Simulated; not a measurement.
Here is a crystal structure:

```cif
data_structure
_symmetry_space_group_name_H-M 'P m -3 m'
_symmetry_Int_Tables_number 221
_cell_length_a 4.0023
_cell_length_b 4.0023
_cell_length_c 4.0023
_cell_angle_alpha 90.000
_cell_angle_beta 90.000
_cell_angle_gamma 90.000
_cell_volume 64.11
loop_
_atom_site_label
_atom_site_type_symbol
_atom_site_symmetry_multiplicity
_atom_site_Wyckoff_symbol
_atom_site_fract_x
_atom_site_fract_y
_atom_site_fract_z
_atom_site_occupancy
Te1 Te 1 b 0.50000 0.50000 0.50000 1
Pb1 Pb 1 a 0.00000 0.00000 0.00000 1
```

### What crystal do these data define?

The stoichiometry is TePb. Its lattice is primitive cubic, its space group Pm-3m (No. 221). In terms of structure types, this is caesium chloride (CsCl, B2) type. In the cell are 1 Te, 1 Pb, which makes 1 formula unit. Each Te has eight Pb in a cubic arrangement at 3.47 Å. The neighbours of Pb are eight Te in a cubic arrangement at 3.47 Å. The bonds build a three-dimensional framework.

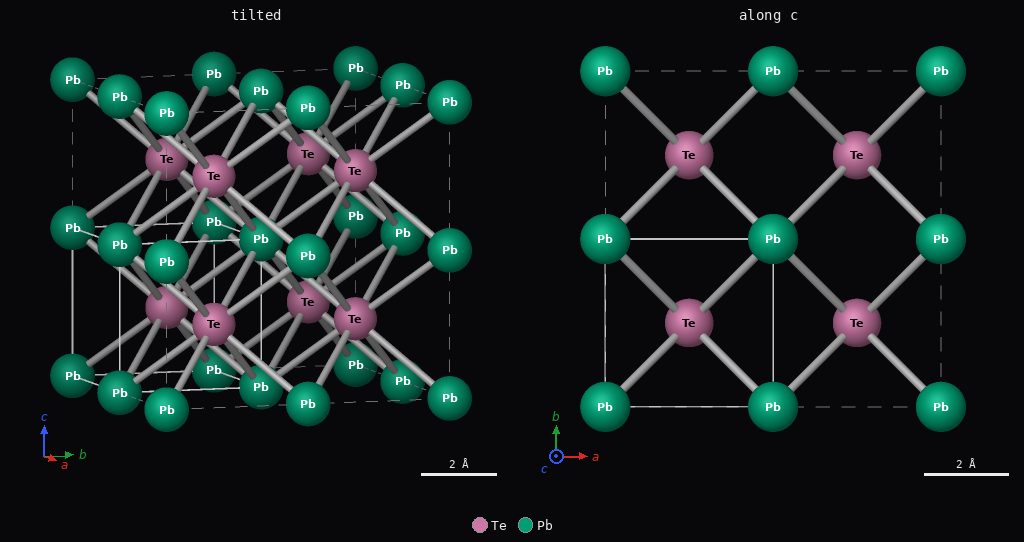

View slightly off an axis and along the c axis, drawn as a ball-and-stick model. The conventional unit cell (solid box) is repeated to 2×2×2 cells.

Its origin is a structure listed in the Materials Project. Earlier steps of the study may have refined or changed the cell and positions. The program was used for an electronic-structure calculation on it.

At this level of theory the cell isn't at rest (stretched, at -4 GPa), so its distances can differ from those at equilibrium, the more so the softer the solid.

The run behind this (2 atoms in its input) needed 18 s of wall time on one thread of Arm Neoverse V1, with a peak memory of 0.35 GiB. Command: `dft run input.yaml --threads 1 --pin off --max-ram 2048MiB --backend cpu --events-out ev --progress --plain --runs-dir out`. The host was shared with other jobs. The program was a development build.
